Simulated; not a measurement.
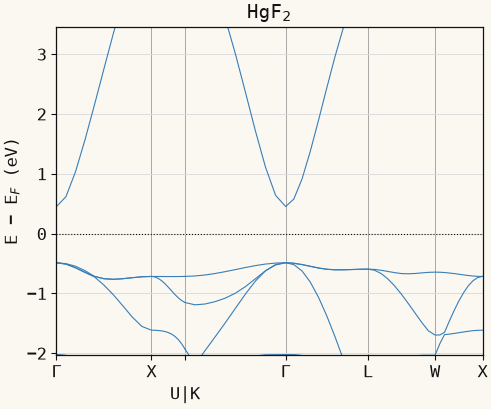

Band structure. Energies are counted from the Fermi level.

> What lattice type does the k path imply?

A face-centred cubic lattice: the path Γ–X–U|K–Γ–L–W–X runs through the special points of its Brillouin zone.

The material is fluorite-type HgF₂, space group Fm-3m, 3 atoms in the primitive cell, relaxed with r2SCAN+rVV10; cubic a = 5.520 Å.

Computed with an electronic-structure code: PBE, built-in PAW set, no spin polarisation, no spin-orbit coupling, 8×8×8 k mesh, 420 eV cutoff.

> Metal, semiconductor or insulator, and what is the gap?

A semiconductor. The gap along this path is 0.94 eV and direct: both edges lie at Γ.

> How many bands meet at the valence-band top?

Three bands meet at the valence-band top at Γ: it is triply degenerate (spin aside).

Spin-orbit coupling is left out, which matters for Hg. LDA, GGA and most meta-GGA functionals understate gaps. The cell is at 7 GPa in this functional.

Timing: the PBE band structure behind this (3 atoms in its input) took 1.2 s of wall time on 2 threads (processor not recorded). Command: `dft run input.yaml --threads 2 --pin off --max-ram 2211MiB --backend cpu --events-out ev --progress --plain --runs-dir out`. The program was a development build.
